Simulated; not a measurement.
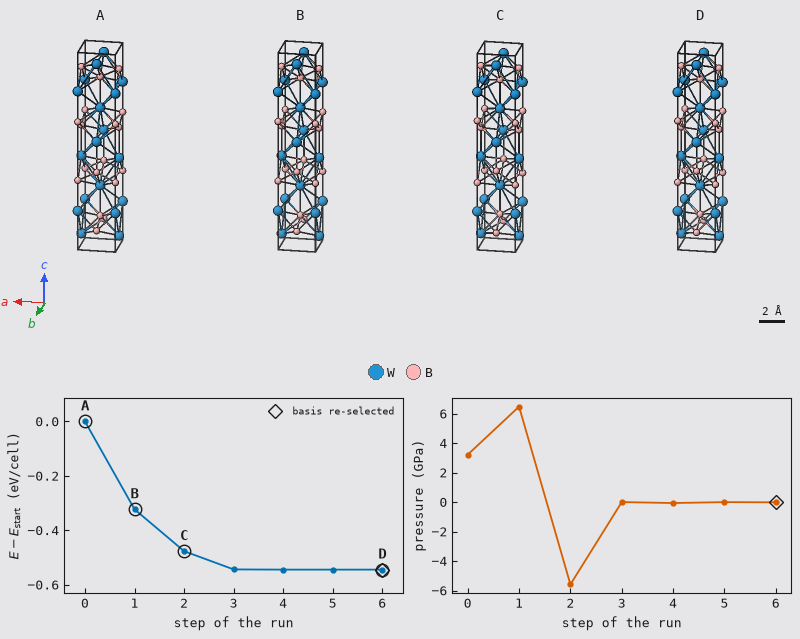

Frames of a relaxation of crystalline BW (set up in I4_1/amd), marked on the history of the run. Style: ball-and-stick. Shown: the conventional cell (2 times the calculation's cell), from a free direction. Lengths and directions refer to the drawn axes.

The run lets cell and atoms move.

Method: Kohn-Sham DFT of a periodic cell, PBEsol, built-in PAW.

Input
```yaml
crystal:
  lattice:
    - [-1.5575, 1.5575, 8.465]
    - [1.5575, -1.5575, 8.465]
    - [1.5575, 1.5575, -8.465]
  atoms:
    - { symbol: W, position: [0.803, 0.803, 0.0] }
    - { symbol: W, position: [0.553, 0.053, 0.5] }
    - { symbol: W, position: [0.947, 0.447, 0.5] }
    - { symbol: W, position: [0.197, 0.197, 0.0] }
    - { symbol: B, position: [0.648, 0.648, 0.0] }
    - { symbol: B, position: [0.398, 0.898, 0.5] }
    - { symbol: B, position: [0.102, 0.602, 0.5] }
    - { symbol: B, position: [0.352, 0.352, 0.0] }
hamiltonian:
  xc: pbesol
  pseudopotentials: { kind: paw }
kpoints:
  mp_grid: { grid: [12, 12, 12] }
scf:
  occupations: { method: fermi_dirac, width: 0.05 }
output:
  forces: true
  stress: true
  eigenvalues: true
relax:
  f_tol: 0.01
  max_steps: 40
  cell: { stress_tol: 0.05 }
```

Run as
```bash
dft run input.yaml --threads 4 --pin off --max-ram 11264MiB --backend cpu --events-out ev --progress --plain --runs-dir out
```

Question: Describe the path.

Answer: The energy falls by 0.544 eV per cell of the calculation in 5 accepted moves (6 points after the start). Largest force component: 2.1 eV/Å at the start, 0.00041 eV/Å at the end. Pressure: 3.22 GPa at the start and −0.02 GPa at the end. The SCF was repeated once at an unchanged geometry on a basis and grid sized afresh for the cell, which shifted the energy by 0.1 meV per cell of the calculation at most. The largest moves relative to the cell, 0.14 Å, are those of B atoms. W stays in place. The volume changes by −0.1 %, with a = b 3.115 → 3.120 Å (+0.2 %), c 16.930 → 16.854 Å (−0.4 %). Near-neighbour distances that change, for instance: B–W 2.624 → 2.473 Å, B–B 1.741 → 1.883 Å, B–W 2.239 → 2.337 Å, B–W 2.354 → 2.311 Å. The space group stays I4_1/amd (No. 141). Energy changes below include the shifts from bases selected anew. From step 0 to 1: B atoms move most (0.05 Å), volume −1.6 %, energy −0.323 eV per cell of the calculation. From step 1 to 2: B atoms move most (0.11 Å), volume +3.3 %, energy −0.154 eV per cell of the calculation. From step 2 to 6: B atoms move most (0.02 Å), volume −1.8 %, energy −67.8 meV per cell of the calculation.

```tsv
step	E − E(0), meV/atom	largest force component, eV/Å	pressure, GPa	volume, Å³/atom	note
0	0.00	2.0531	3.22	10.267	
1	-40.35	1.1346	6.48	10.105	
2	-59.57	0.5679	-5.59	10.441	
3	-67.95	0.0501	0.00	10.258	
4	-68.04	0.0034	-0.06	10.259	
5	-68.05	0.0003	0.00	10.257	
6	-68.04	0.0004	-0.02	10.257	same geometry, new basis
```

The PBEsol cell relaxation behind this (8 atoms in its input) took 52 s of wall time on 4 threads of Intel Xeon Platinum 8375C (Ice Lake), with a peak memory of 0.78 GiB. The host was shared, and the program was a development build.
